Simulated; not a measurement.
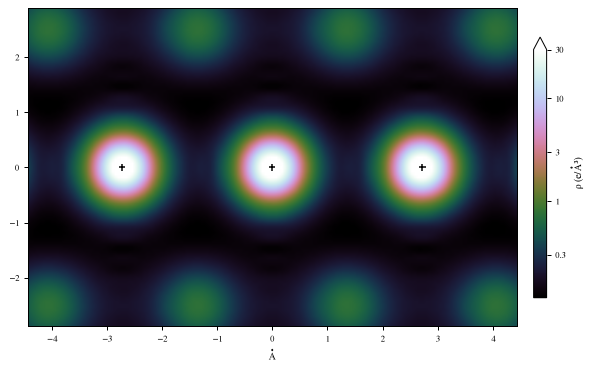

The valence electron density on a plane through atoms (crosses mark nuclei in the plane).

These are results of Kohn-Sham DFT of a periodic cell, LDA, built-in PAW, not measurements.

Candidates:
A. Zn, a = 2.72 Å, b = 2.72 Å, c = 5.06 Å, α = 90.00°, β = 90.00°, γ = 120.00°. Space group P6₃/mmc; computed pressure about −12 GPa in this cell.
B. Pd, a = 3.17 Å, b = 3.17 Å, c = 3.17 Å, α = 90.00°, β = 90.00°, γ = 90.00°. Space group Im-3m; a cell that goes back to a database of computed crystals (as listed there, or changed since), not necessarily the ambient phase; computed pressure about −18 GPa in this cell.

> Which system is this?

Candidate A: Zn on the (010) plane of the conventional cell, which holds Zn. Zn–Zn (2.72 Å): ρ at the midpoint is about 0.23 e/Å³.

Of two timed runs behind this (LDA single point), the shorter took 2.2 s of wall time and the longer 3.7 s, on 1 to 2 threads of Intel Xeon at 2.3 GHz or Intel Xeon at 2.5 GHz (Skylake/Cascade Lake). The hosts were shared with other jobs. The program was a development build.
